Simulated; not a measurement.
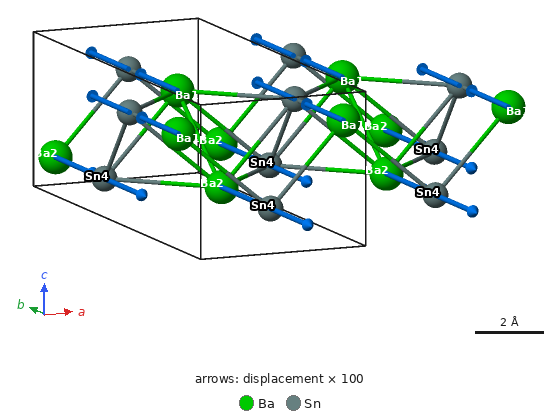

A relaxation of crystalline BaSn (set up in Cmcm). The starting structure is drawn; blue arrows show the displacements (the part carried along by the change of the cell is left out), magnified 100 times.

The picture is a ball-and-stick view of the conventional cell (2 times the calculation's cell), repeated 2 × 1 × 1 with one cell outlined, seen slightly off an axis. Lengths and directions refer to the drawn axes.

These are results of an electronic-structure code, DFT r2SCAN, scalar-relativistic, plane waves, PAW, not measurements. Settings: plane-wave cutoff 500 eV; k-point mesh 8 × 8 × 8; occupations gaussian; smearing width 0.02 eV; no spin polarisation; cell and atoms relaxed; force threshold 0.005 eV/Å; at most 80 steps.

> What happened in the run?

The largest moves relative to the cell, 0.031 Å, are those of Ba and Sn atoms. By element the largest moves are Sn 0.031 Å, Ba 0.031 Å. The volume changes by +3.7 %, with a 5.310 → 5.370 Å (+1.1 %), b 12.485 → 12.636 Å (+1.2 %), c 4.650 → 4.712 Å (+1.3 %). Near-neighbour distances that change, for instance: Ba–Ba 4.034 → 4.134 Å, Ba–Sn 3.600 → 3.657 Å, Ba–Sn 3.658 → 3.703 Å, Ba–Sn 3.705 → 3.748 Å. The space group stays Cmcm (No. 63). Over 3 accepted moves (4 points after the start) the energy falls by 7.7 meV per atom. The largest force component goes from 0.16 to 0.0012 eV/Å. Pressure: 1.25 GPa at the start and 0.00 GPa at the end. At 1 point the geometry stayed and the basis and grid were re-selected for the new cell (energy shift of less than 0.05 meV per atom at most each time).

Cost: a run of the r2SCAN cell relaxation behind this (4 atoms in its input) took 5.3 min of wall time on one thread of Arm Neoverse V1. Command: `dft run input.yaml --threads 1 --pin off --max-ram 2560MiB --backend cpu --events-out ev --progress --plain --runs-dir out`. The host was shared, and the program was a development build.
